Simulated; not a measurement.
# Single-point calculation, with input and output: TiPbO3

TiPbO3 (P4mm, 5 atoms in the cell), computed with DFT PBE, scalar-relativistic, plane waves, PAW, no spin polarisation.

The structure derives from an entry of the Crystallography Open Database. Figures and captions count atoms from 1; the log counts them from 0 in places.

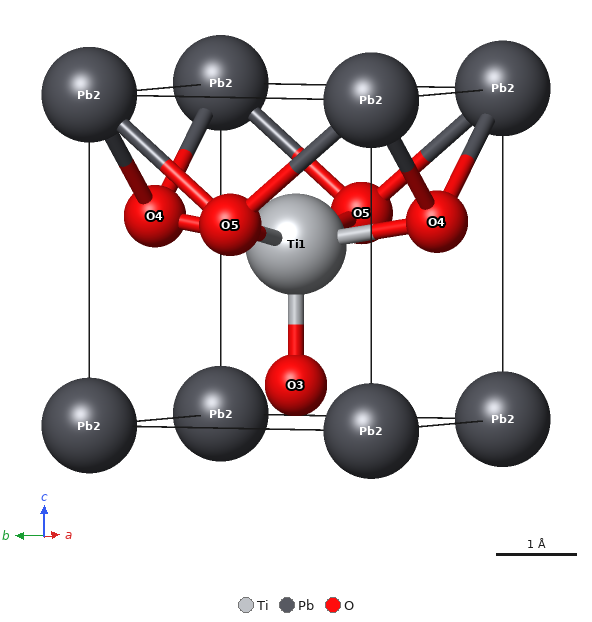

Figure 1. The input geometry (ball-and-stick view of the cell of the calculation, seen at an oblique angle; atoms are numbered from 1 in the order of the input). An atom can appear more than once, as a periodic image. Near neighbours in the periodic cell (some may lie outside the picture): Ti has 6 O at 1.76 to 2.39 Å; Pb has 4 O at 2.52 Å; O has 2 Ti at 1.76 to 2.39 Å; O has 2 Pb at 2.52 Å and 2 Ti at 1.98 Å.

**Input file**
```yaml
crystal:
  lattice:
    - [3.8992002826, 0.0, 0.0]
    - [0.0, 3.8992002826, 0.0]
    - [0.0, 0.0, 4.1499003008]
  atoms:
    - { symbol: Ti, position: [0.5, 0.5, 0.5382] }
    - { symbol: Pb, position: [0.0, 0.0, 0.0] }
    - { symbol: O, position: [0.5, 0.5, 0.113] }
    - { symbol: O, position: [0.5, 0.0, 0.615] }
    - { symbol: O, position: [0.0, 0.5, 0.615] }
basis:
  ecutwfc: 420
  ecutrho_ratio: 4
kpoints:
  mp_grid: { grid: [6, 6, 6] }
hamiltonian:
  xc: pbe
scf:
  occupations: { method: gaussian, width: 0.05 }
output:
  forces: true
  stress: true
  eigenvalues: true
```

Launch command:
```bash
dft run input.yaml --threads 4 --pin off --max-ram 8192MiB --backend cpu --events-out ev --progress --plain --runs-dir out
```

**Log**
```
Engine: dft, aarch64-unknown-linux-gnu
Pseudopotentials: kind: paw
Pseudopotential: Ti, paw, valence charge 12, recommended cutoff 420 eV (normal), Ti.paw
Pseudopotential: Pb, paw, valence charge 14, recommended cutoff 420 eV (normal), Pb.paw
Pseudopotential: O, paw, valence charge 6, recommended cutoff 420 eV (normal), O.paw
Functional definition: PBE
  parameter kappa = 0.804
  parameter beta = 0.06672455060314922
  exchange = pbe_x(kappa = kappa, mu = beta*pi^2/3)
  correlation = pbe_c(beta = beta)
Crystal: 5 atoms, lattice volume = 63.094 Å³
Basis set: ecut = 420 eV, 1261 PW (Γ), exchange–correlation on 54×54×60 points (8 copies of the dense FFT grid, shifted against one another)
Bands: 27, of which v1, the nominal top of the filled ones, is band 22 counted from 1 (21 counted from 0)
Symmetry: 8 space group operations
Space group: P4mm (ITA 99), of the structure as read, at distance tolerance 4.0e-5 Å
k-points: 40 of 216 (time reversal used)
Non-local potential: Ti, projectors of the file, l = 0: 3, l = 1: 2, l = 2: 3, l = 3: 1
Non-local potential: Pb, projectors of the file, l = 0: 2, l = 1: 2, l = 2: 2, l = 3: 2
Non-local potential: O, projectors of the file, l = 0: 2, l = 1: 2, l = 2: 1
PAW form: soft (Blöchl's): semilocal exchange-correlation on the pseudo side does not see the compensation charge
PAW one-centre angular grid: Ti, 590 points (default); XC on 64 Gauss nodes
PAW one-centre angular grid: Pb, 590 points (default); XC on 64 Gauss nodes
PAW one-centre angular grid: O, 110 points (default); XC on 64 Gauss nodes
Initial density: superposition of atomic densities (neutral atoms: chi_scale 0, normalization atom), corrected by the library's trained network
Initial wavefunctions: pseudopotential atomic-orbital guess
Functional: x = pbe(κ = 0.804, μ = 0.2195149727645171), c = pbe(β = 0.06672455060314922)
SCF iter   1: F=—  HF=-16112.447660 eV  |F-HF|=—  |Δ(HF+E_count)|=         —  Δρ=1.71e-3  dr2=1.07e-3  ethr=1.77e-3  ⟨swp⟩=6.5  Hψ=5163  notcnv=0
preconditioner: auto → Resta (q_TF=auto, 2.569 Å⁻¹)  ε∞=5.9  [insulator: Δε(μ)=1.769 eV  Ē_g=12.731 eV  σ=0.050 eV  W_gap=1.00  n_scr=18 (ndim 8)  ℏωp=28.0 eV  f_vac=0.000  D(μ)=0.00/eV (n_scr^D=0)  ε∞_Penn≈5.9]
SCF iter   2: F=—  HF=-16112.447983 eV  |F-HF|=—  |Δ(HF+E_count)|=   3.23e-4  Δρ=7.60e-4  dr2=1.51e-4  ethr=2.43e-6  ⟨swp⟩=2.0  Hψ=1798  notcnv=0
SCF iter   3: F=—  HF=-16112.448211 eV  |F-HF|=—  |Δ(HF+E_count)|=   2.28e-4  Δρ=2.32e-4  dr2=2.30e-5  ethr=3.44e-7  ⟨swp⟩=2.0  Hψ=1426  notcnv=0
automatic band count: iteration 3 solves 26 bands in place of 27: the levels show a gap, and the empty bands left out lie too high to hold charge; the band table lists the bands solved (type scf.n_extra_bands for more)
SCF iter   4: F=—  HF=-16112.448201 eV  |F-HF|=—  |Δ(HF+E_count)|=   9.95e-6  Δρ=4.01e-5  dr2=9.66e-7  ethr=5.23e-8  ⟨swp⟩=3.0  Hψ=2003  notcnv=0
iter 5 did not close the SCF: its close was put off for the readings that it lacked (scf_convergence_deferred on its scf_iter line)
SCF iter   5: F=-16112.448201 eV  HF=-16112.448201 eV  |F-HF|=9.52e-9  |Δ(HF+E_count)|=   2.58e-7  Δρ=9.89e-6  dr2=6.75e-8  ethr=2.20e-9  ⟨swp⟩=2.1  Hψ=1517  notcnv=0
SCF iter   6: F=-16112.448201 eV  HF=-16112.448201 eV  |F-HF|=7.28e-10  |Δ(HF+E_count)|=   1.42e-8  Δρ=3.67e-6  dr2=8.46e-9  ethr=1.53e-10  ⟨swp⟩=3.9  Hψ=4417  notcnv=0
SCF 1 converged in 6 iterations: F = -16112.448201 eV  dr2 = 8.46e-9
  greatest PAW one-centre occupation: 0.999 electrons in one spin orbital (limit 2), on the Ti atom at site 0 (counted from 0), in its partial waves of l = 0
SCF converged after 6 iterations
Free energy (F): -16112.448201 eV
Harris-Foulkes:  -16112.448201 eV  (|F-HF|=7.28e-10)
Internal energy: -16112.448201 eV  (E = F + TS)
E sigma→0 (E₀):  -16112.448201 eV
Fermi energy:    11.305918 eV
--- Per-component energies (eV) ---
  E_band       = -174.104525
  E_kinetic    = 1086.787842
  E_local      = -2686.045612  (includes V_loc(G=0)·N_el)
  E_nonlocal   = 497.436878
  E_hartree    = 1035.810032
  E_xc         = -542.917050
  E_vxc        = -540.965907  (∫ρ·V_xc dr)
  E_paw        = -11921.497782  (= ΣΔE_a)
  E_vpaw       = -602.945802  (= ΣTr[D̂ρ^β])
  E_aug_tail   = 0.007521  (compensation charges beyond the density's cutoff)
  E_ewald      = -3582.030029
  E_smearing   = -0.000000  (= −TS)
  E_closure    = -0.000000  (closes the sum)
  Σ components = -16112.448201   (vs F -16112.448201, Δ=0.00e0)
--- Forces (eV/Å), atoms counted from 1 ---
  atom   1  Ti     0.00000000     0.00000000     0.10868859
  atom   2  Pb     0.00000000     0.00000000     0.09749677
  atom   3  O     -0.00000000     0.00000000    -0.28206760
  atom   4  O      0.00000000    -0.00000000     0.03791966
  atom   5  O      0.00000000    -0.00000000     0.03791966
  max |Σ_I F_I| component: 4.29e-5 eV/Å
--- Stress (GPa, compression-positive) ---
        4.757407      -0.000000       0.000000
       -0.000000       4.757407      -0.000000
        0.000000      -0.000000       6.250418
  P = ⅓ Tr σ = 5.2551 GPa (52.551 kbar)
--- Band table (eV; the first three rows and the last of 40) ---
  k-point 0: bands = ["-46.3100", "-22.6889", "-22.5556", "-22.5556", "-7.6999", "-6.6785", "-6.4685", "-5.1099", "-5.1099", "-5.0783", "-5.0089", "-4.8857", "4.3021", "6.4698", "6.4698", "6.9211", "8.1369", "8.1369", "8.5571", "8.6034", "9.0434", "9.0434", "12.1926", "13.2551", "13.2551", "14.6066"]
  k-point 1: bands = ["-46.3099", "-22.6972", "-22.5553", "-22.5553", "-7.6164", "-6.6564", "-6.4470", "-5.1161", "-5.1161", "-5.0778", "-5.0046", "-4.9130", "3.8989", "6.4865", "6.4865", "7.1435", "8.0507", "8.0507", "8.5190", "8.5331", "9.0885", "9.0885", "12.1922", "13.4582", "13.4582", "14.6097"]
  k-point 2: bands = ["-46.3097", "-22.7138", "-22.5547", "-22.5547", "-7.4397", "-6.6100", "-6.4085", "-5.1285", "-5.1285", "-5.0767", "-4.9964", "-4.9698", "3.3217", "6.5076", "6.5076", "6.7260", "7.9278", "7.9278", "8.4449", "9.1557", "9.1557", "9.3328", "12.1915", "13.8715", "13.8715", "14.0892"]
  k-point 39: bands = ["-46.3068", "-22.7148", "-22.6187", "-22.6187", "-6.6005", "-6.6005", "-6.4350", "-5.0519", "-5.0365", "-4.7980", "-4.6919", "-4.6919", "3.5310", "5.2024", "5.2024", "5.4838", "6.1594", "6.2280", "6.3995", "9.6649", "9.6649", "9.8761", "13.8738", "13.8738", "14.1621", "17.0344"]
```

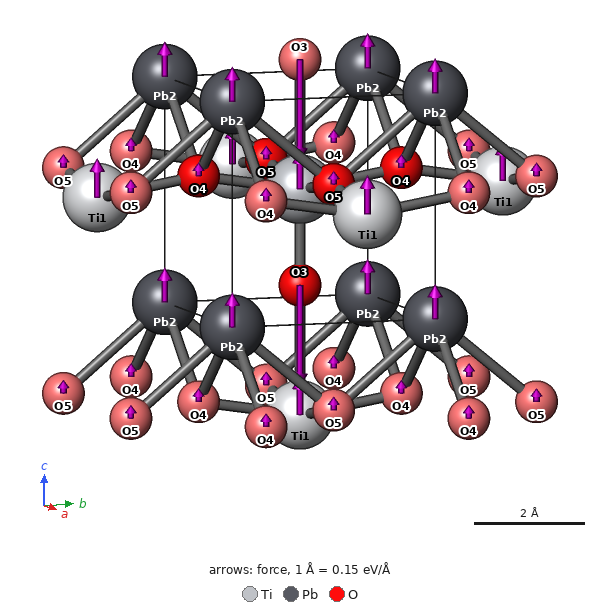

Figure 2. Forces on the atoms as pink arrows (ball-and-stick view of the cell of the calculation, seen slightly off an axis; neighbours outside the cell are drawn fainter; atoms are numbered from 1 in the order of the input). The largest act on O3 (0.28 eV/Å); Ti1 (0.11 eV/Å); Pb2 (0.10 eV/Å). The geometry is not a stationary point of this energy.

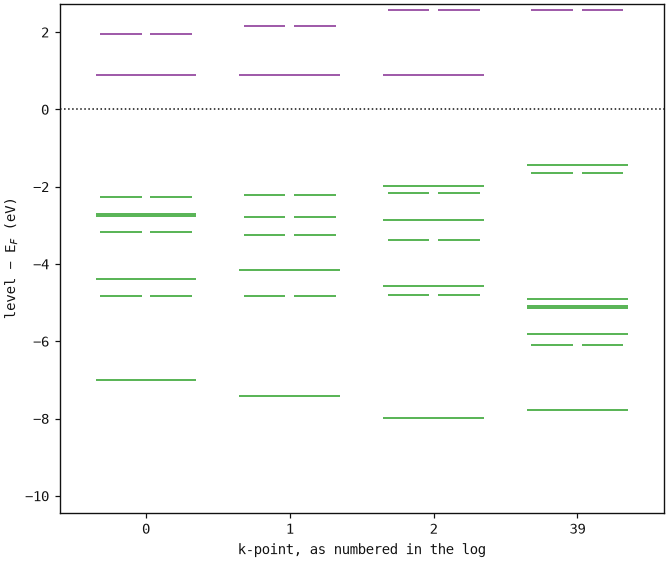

Figure 3. Kohn–Sham levels near the Fermi level (dotted) at the few k-points that the log prints; levels within 0.02 eV of each other stand side by side. Among these points the highest filled and lowest empty levels are 2.32 eV apart; the gap on the full mesh, 1.77 eV, has an edge at a point that isn't printed.

**Key numbers**

```json
{"quantity": "outcome", "value": "converged"}
{"quantity": "space group (tolerance 0.01 Å)", "value": "P4mm (99)"}
{"quantity": "electrons treated", "value": "44"}
{"quantity": "free energy", "value": "−16112.4482 eV"}
{"quantity": "Fermi energy", "value": "11.306 eV"}
{"quantity": "gap on the k-point mesh", "value": "1.77 eV"}
{"quantity": "pressure", "value": "5.26 GPa"}
{"quantity": "largest force (length of the vector)", "value": "0.282 eV/Å"}
{"quantity": "hardware", "value": "4 threads of Arm Neoverse V2, 24 GiB of memory available, shared host"}
{"quantity": "wall time", "value": "1.9 s (CPU time 6.7 s)"}
{"quantity": "peak memory", "value": "0.42 GiB"}
```

**Notes**

Spin–orbit coupling is left out, which matters for Pb. The cell is under a pressure of 5.3 GPa at this level, so it is not at its equilibrium volume.
